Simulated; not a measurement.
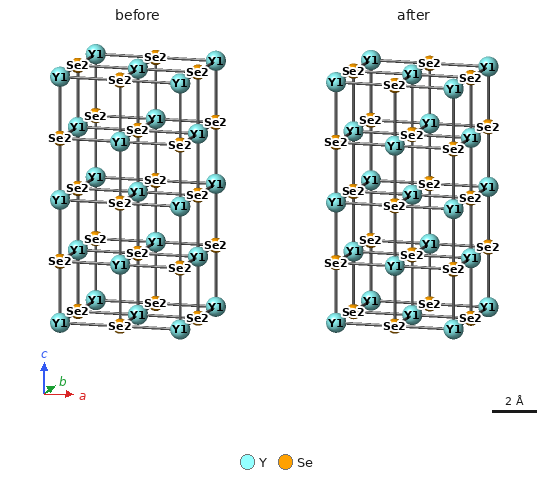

The structure of a crystal of YSe (set up in Fm-3m) before (left) and after (right) a relaxation, at one scale.

The picture is a ball-and-stick view of the conventional cell (4 times the calculation's cell), repeated 1 × 1 × 2 with one cell outlined, seen slightly off an axis. Lengths and directions refer to the drawn axes.

Case: relaxed again under DFT LDA, scalar-relativistic, plane waves, PAW.

Method: DFT LDA, scalar-relativistic, plane waves, PAW. Settings: plane-wave cutoff 420 eV; k-point mesh 12 × 12 × 12; occupations gaussian; smearing width 0.1 eV; no spin polarisation; cell and atoms relaxed; force threshold 0.005 eV/Å; at most 50 steps.

Question: Summarise the run.

Answer: Over 2 accepted moves (4 points after the start) the energy falls by 56.6 meV per cell of the calculation. All forces vanish by symmetry, so only the cell relaxes. Pressure: −5.44 GPa at the start and −0.05 GPa at the end. The line search rejected the trial step at point 1 of the run, counted from 0. At 1 point the geometry stayed and the basis and grid were re-selected for the new cell (energy shift of 0.3 meV per cell of the calculation at most each time). The atoms keep their places relative to the cell (all moves are under 0.005 Å). The drawn cell changes as follows: a = b = c 5.770 → 5.642 Å (−2.2 %); the volume changes by −6.5 %. Some distances before and after: Y1–Se2 2.885 → 2.821 Å. The space group stays Fm-3m (No. 225).

The LDA cell relaxation behind this (2 atoms in its input) took 12 s (wall time) on one thread (processor not recorded). The program was a development build.
